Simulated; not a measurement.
Mo₄Se₉ (cell charge +1, with a compensating background) (cell with a defect)

```xyz
39
Lattice="-6.6419 1.9174 -7.4958 4.9814 4.7934 -7.4958 1.6605 -6.7108 -7.4958" Properties=species:S:1:pos:R:3 pbc="T T T"
Se    1.6605    2.8761   -7.4944
Mo   -1.5492    4.8184  -14.9889
Mo   -1.7604    2.8809   -7.4931
Mo    5.0357   -0.8746  -14.9888
Mo   -1.6660   -0.9648  -14.9893
Mo    3.3666   -0.0889   -7.4931
Mo   -3.3061    0.0029   -7.4928
Mo   -3.3236   -3.8269  -14.9893
Mo    1.5832   -0.8748  -14.9890
Mo    1.6685   -2.8777   -7.4936
Mo   -0.0099    1.9288  -14.9886
Mo   -0.0340   -0.1088   -7.4932
Mo   -1.6654   -2.8903   -7.4929
Se    1.6605    2.8760  -13.3178
Se   -0.0139   -1.9746   -5.7984
Se   -1.6630    2.8926  -13.3227
Se   -1.6449    0.9526   -5.8270
Se    5.0877   -2.8126  -13.3469
Se    3.3079   -0.0105  -13.3228
Se   -3.3110   -0.0385  -13.2966
Se    1.6622    0.8349   -5.8512
Se    0.0566    5.7687  -13.2941
Se    1.5523   -2.8157  -13.3469
Se   -4.9530   -2.8480  -13.2966
Se   -0.0426    0.0407  -13.2942
Se   -1.6989   -2.8654  -13.2966
Se   -3.3210   -1.9174   -9.1635
Se   -0.0139   -1.9750   -9.1882
Se   -1.6634    2.8923  -16.6547
Se   -1.6450    0.9530   -9.1589
Se    3.4272    3.8981   -9.1354
Se    3.3083   -0.0106  -16.6547
Se    3.3308   -1.9557   -9.1863
Se    1.6623    0.8350   -9.1354
Se   -4.9246    0.9755   -9.1882
Se   -0.1081    3.8950   -9.1354
Se    1.6887   -4.7656   -9.1864
Se   -0.0430    0.0408  -16.6839
Se   -1.6987   -2.8654  -16.6821
```

Spin-polarised.

Computed with DFT PBE, scalar-relativistic, plane waves, PAW.

The density is the valence pseudo-density of a PAW calculation; it isn't the true density close to the nuclei.

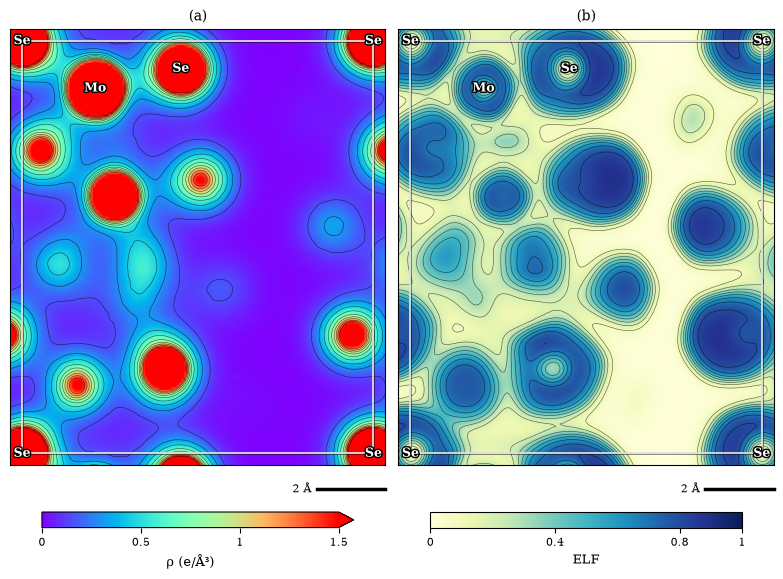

Figure 1. (a) valence pseudo-density; (b) ELF on the (110) plane of the calculation cell.

Question: Describe what can be read from this map.

Answer: The section cuts through Mo and Se sites.
Atoms just off the plane (Se, 0.4 Å away and Mo, 0.5 Å away) can leave unmarked features too.
Mo–Se (2.54 Å): ρ at the midpoint is about 0.52 e/Å³; the ELF is about 0.50 at the midpoint.
The density dies away to nearly zero in the voids.
The features right at Mo lie inside the PAW spheres, where the map follows smoothed inner orbitals and isn't to be read closely.

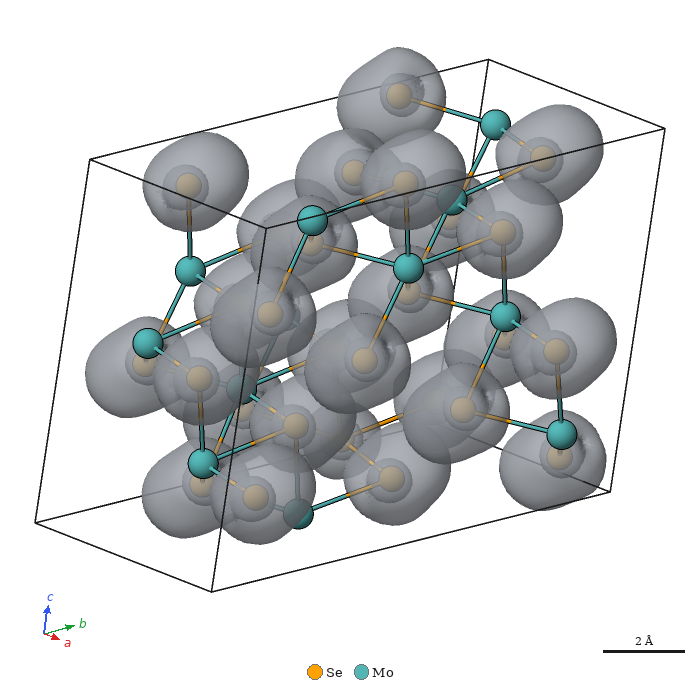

Figure 2. Isosurface of the ELF at 0.65 (grey), seen slightly off an axis. Core shells and regions of very low density are left out. Sticks mark near contacts.

Question: Describe the localisation domains.

Answer: The ELF exceeds this value in 27 regions wrapped around Se (the valence shell of each), counted in one cell of 39 atoms. Regions shared between cells count once.


Mo–Se (2.52 Å): the ELF is about 0.50 at the midpoint. Se–Se (2.62 Å): the ELF is about 0.55 at the midpoint.

Timing: the PBE relaxation behind this (39 atoms in its input) took 4.6 min (wall time) on 4 threads of AMD EPYC 7B13 (Zen 3), with a peak memory of 5.9 GiB. Command: `dft run input.yaml --threads 4 --pin off --max-ram 10240MiB --backend cpu --events-out ev --progress --plain --runs-dir out`. The host was shared with other jobs. The program was a development build.
